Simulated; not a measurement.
Take the following structure.

```yaml
crystal:
  lattice:
    - [3.33829, 0.00000, 0.00000]
    - [0.00000, 3.33829, 0.00000]
    - [0.00000, 0.00000, 5.01308]
  atoms:
    - { symbol: Hf, position: [0.00000, 0.00000, 0.00000] }
    - { symbol: N, position: [0.00000, 0.50000, 0.25000] }
    - { symbol: Hf, position: [0.50000, 0.50000, 0.50000] }
    - { symbol: N, position: [0.50000, 0.00000, 0.75000] }
```

Describe what this structure looks like.

Answer. The solid is HfN. The lattice is body-centred tetragonal and the space group I-4m2 (No. 119). It has 4 atoms to the cell (2 Hf, 2 N). Each Hf atom is coordinated by four N in a tetrahedral arrangement at 2.09 Å. The neighbours of N are four Hf in a tetrahedral arrangement at 2.09 Å. Some metal-metal contacts may not be counted. The bonds build a three-dimensional framework.

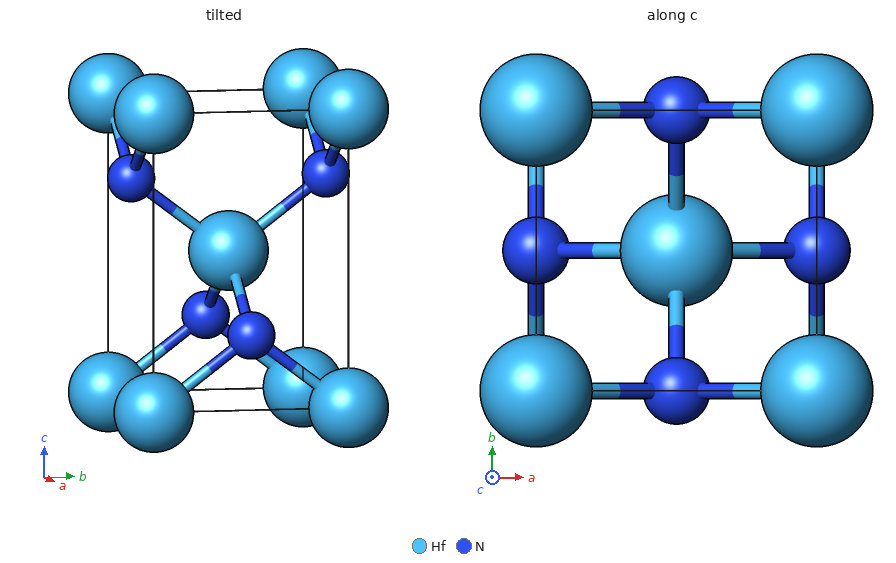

Structure drawing (ball-and-stick), viewed slightly off an axis and along the c axis. The outline marks the conventional unit cell.

Source of the structure: a structure listed in the Materials Project. The cell was then strained or its atoms displaced on purpose. It went into a calculation with the program.

At this level of theory the cell isn't at rest (compressed, at 7 GPa), so its distances can differ from those at equilibrium, the more so the softer the solid.

Timing: the PBEsol single point behind this (2 atoms in its input) took 21 s (wall time) on 2 threads of Intel Xeon Platinum 8259CL (Skylake/Cascade Lake), with a peak memory of 0.79 GiB. The command was `dft run input.yaml --threads 2 --pin off --max-ram 5120MiB --backend cpu --events-out ev --progress --plain --runs-dir out`. The host was shared with other jobs. The program was a development build.
